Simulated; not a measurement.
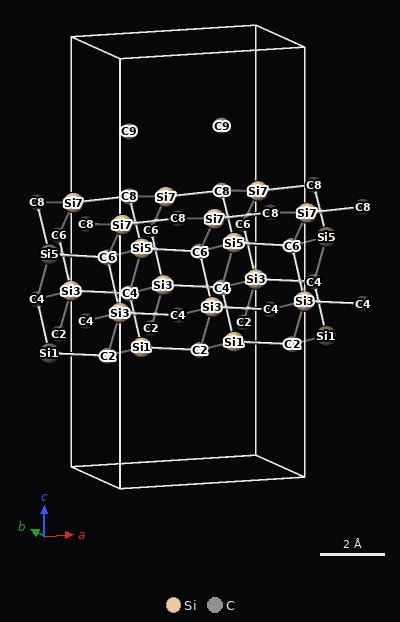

The structure as given in the input (ball-and-stick view of the 2 × 1 repeat of the cell, with the vacuum cut short, seen slightly off an axis; neighbours outside the cell are drawn fainter; atoms are numbered from 1 in the order of the input). An atom can appear more than once, as a periodic image.

Run report: Si4C5, single-point calculation (part 1 of 3)

- system: Si4C5 (slab, 9 atoms in the cell)
- method: DFT PBE, scalar-relativistic, plane waves, PAW, PAW set soft_1, spin-polarised

The structure derives from an entry of the Crystallography Open Database. Figures and captions count atoms from 1; the log counts them from 0 in places.

## The program's output
```
Engine: dft, aarch64-unknown-linux-gnu
Pseudopotentials: kind: paw
Pseudopotential: Si, paw, valence charge 4, recommended cutoff 420 eV (normal), [file]
Pseudopotential: C, paw, valence charge 4, recommended cutoff 420 eV (normal), [file]
Functional definition: PBE
  parameter kappa = 0.804
  parameter beta = 0.06672455060314922
  exchange = pbe_x(kappa = kappa, mu = beta*pi^2/3)
  correlation = pbe_c(beta = beta)
Crystal: 9 atoms, lattice volume = 293.390 Å³
Basis set: ecut = 420 eV, 5697 PW (Γ), exchange–correlation on 48×60×300 points (8 copies of the dense FFT grid, shifted against one another)
Bands: 28, of which v1, the nominal top of the filled ones, is band 18 counted from 1 (17 counted from 0)
Symmetry: 2 space group operations
k-points: 20 of 54 (time reversal used)
Non-local potential: Si, projectors of the file, l = 0: 2, l = 1: 2, l = 2: 1
Non-local potential: C, projectors of the file, l = 0: 2, l = 1: 2, l = 2: 1
PAW form: soft (Blöchl's): semilocal exchange-correlation on the pseudo side does not see the compensation charge
PAW one-centre angular grid: Si, 110 points (default); XC on 64 Gauss nodes
PAW one-centre angular grid: C, 110 points (default); XC on 64 Gauss nodes
Initial density: superposition of atomic densities (neutral atoms: chi_scale 0, normalization atom)
Starting moments: Σ|m| = 2 μB on 1 of 9 sites
Initial wavefunctions: pseudopotential atomic-orbital guess
Functional: x = pbe(κ = 0.804, μ = 0.2195149727645171), c = pbe(β = 0.06672455060314922)
```

The PBE single point behind this (9 atoms in its input) took 1.8 min on one thread of Arm Neoverse V1, with a peak memory of 0.56 GiB. The command was `dft run input.yaml --threads 1 --pin off --max-ram 3072MiB --backend cpu --events-out ev --progress --plain --runs-dir out`. The host was shared with other jobs. The program was a development build.
